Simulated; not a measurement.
# Calculations on ZnAg

### Relaxation

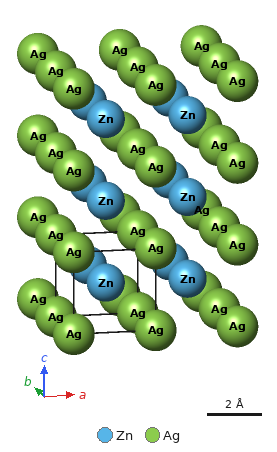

This is the input geometry for a relaxation of a crystal of ZnAg (set up in Pm-3m). Style: spheres-only. Shown: the cell of the calculation, repeated 2 × 2 × 3 with one cell outlined, slightly off an axis.

Method: DFT PBE, scalar-relativistic, plane waves, PAW.

The input:
```yaml
crystal:
  lattice:
    - [3.14233597, 0.0, 0.0]
    - [0.0, 3.14233597, 0.0]
    - [0.0, 0.0, 3.14233597]
  atoms:
    - { symbol: Zn, position: [0.5, 0.5, 0.5] }
    - { symbol: Ag, position: [0.0, 0.0, 0.0] }
basis:
  ecutwfc: 420
kpoints:
  mp_grid: { grid: [14, 14, 14] }
hamiltonian:
  xc: pbe
scf:
  occupations: { method: gaussian, width: 0.1 }
output:
  forces: true
  stress: true
  eigenvalues: true
relax:
  adjacent_minimum: "off"
  f_tol: 0.005
  max_steps: 80
  cell: { stress_tol: 0.05 }
```

Command:
```bash
dft run input.yaml --threads 1 --pin off --max-ram 1331MiB --backend cpu --events-out ev --progress --plain --runs-dir out
```

Question: What does the optimiser find from here?

Answer: The atoms keep their places relative to the cell (all moves are under 0.005 Å). Cell: a = b = c 3.142 → 3.182 Å (+1.3 %). Volume +3.8 %. Some distances before and after: Zn1–Ag2 2.721 → 2.756 Å. The space group stays Pm-3m (No. 221). Over 3 accepted moves (5 points after the start) the energy falls by 6.9 meV per atom. All forces vanish by symmetry, so only the cell relaxes. The pressure goes from 3.88 to 0.00 GPa. At 2 points the geometry stayed and the basis and grid were re-selected for the new cell (energy shift of 0.3 meV per atom at most each time).

After the run, drawn alike:

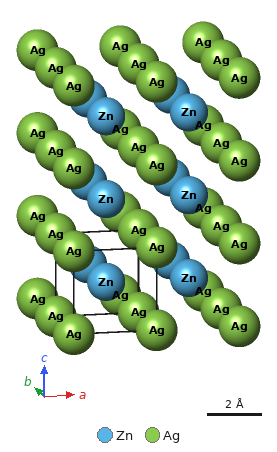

### A change

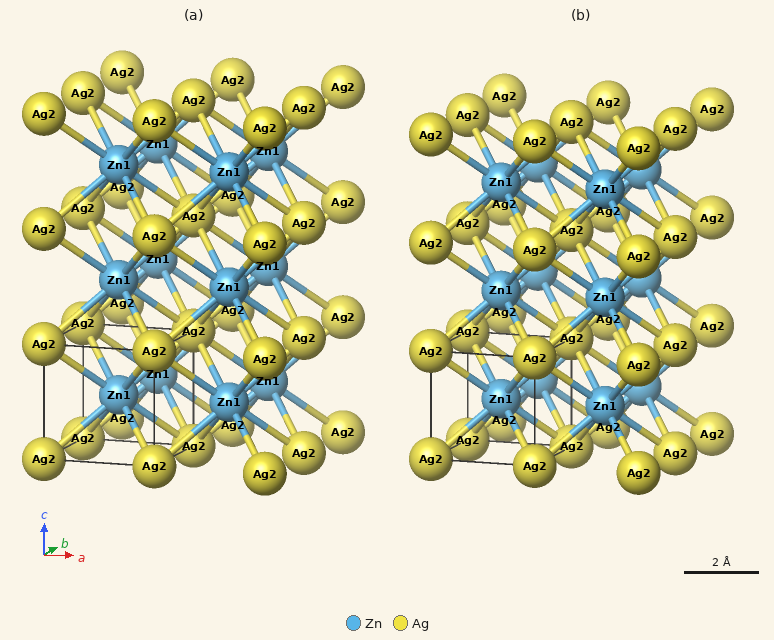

Left: crystalline ZnAg (set up in Pm-3m). Right: the same structure after one change, at the same scale. A ball-and-stick model of the cell of the calculation, repeated 2 × 2 × 3 with one cell outlined, seen slightly off an axis.

Method: DFT PBE, scalar-relativistic, plane waves, PAW. Set-up: plane-wave cutoff 420 eV; k-point mesh 14 × 14 × 14; occupations gaussian; smearing width 0.1 eV; no spin polarisation.

Q: What distinguishes the right structure from the left one?

A: Equal strain along all axes, −6.0 %, is applied. Symmetry leaves the atoms no freedom, so this is a single point.

Q: And its effect?

A: It costs 199 meV per atom. The pressure goes from 0.0 to 28.5 GPa. All forces vanish by symmetry. Among the bonded contacts that change: Ag–Zn 2.756 → 2.590 Å. The space group stays Pm-3m (No. 221).

### Series

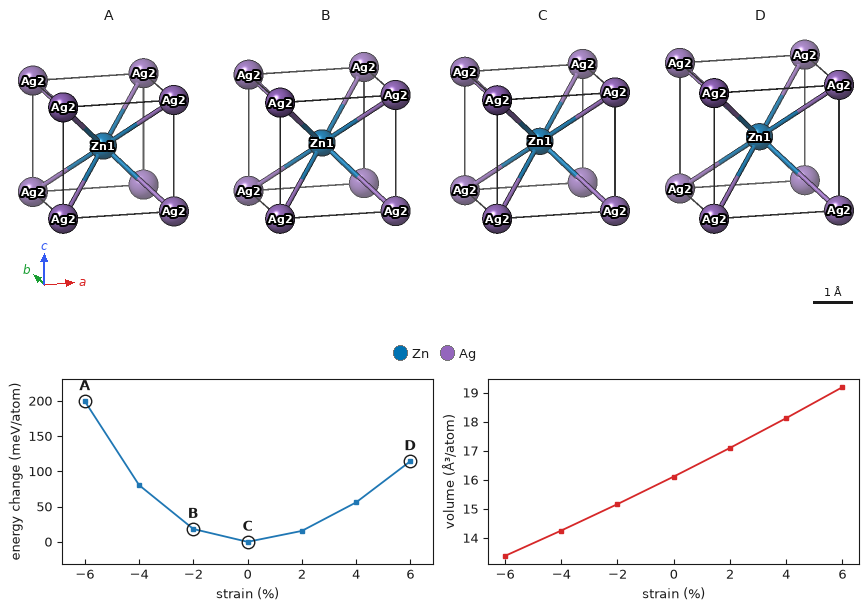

Members of a series of calculations on a crystal of ZnAg (set up in Pm-3m), marked on the first curve. Style: ball-and-stick. Shown: the cell of the calculation, slightly off an axis.

These are results of DFT PBE, scalar-relativistic, plane waves, PAW, not measurements. Set-up: plane-wave cutoff 420 eV; k-point mesh 14 × 14 × 14; occupations gaussian; smearing width 0.1 eV; no spin polarisation.

Q: Which kind of strain is it, and how does the structure respond?

A: Equal strain along all axes, cell held, atoms relaxed. A (strain −6.0 %): energy change 199 meV/atom, volume 13.38 Å³ per atom. B (strain −2.0 %): energy change 18.2 meV/atom, volume 15.16 Å³ per atom. C (strain 0.0 %): energy change 0.0 meV/atom, volume 16.11 Å³ per atom. D (strain 6.0 %): energy change 114 meV/atom, volume 19.19 Å³ per atom. The rest compares A with D. Cell: a = b = c 2.991 → 3.373 Å (+12.8 %). Volume +43.4 %. Near-neighbour distances before and after: Ag–Zn 2.590 → 2.921 Å.

Wall-clock times with 2 atoms in the input, where recorded: PBE single point (7 runs), 1.7 to 3.8 s each; PBE cell relaxation, 35 s. They ran on one thread (processor not recorded). This isn't a like-for-like benchmark. The program was a development build.
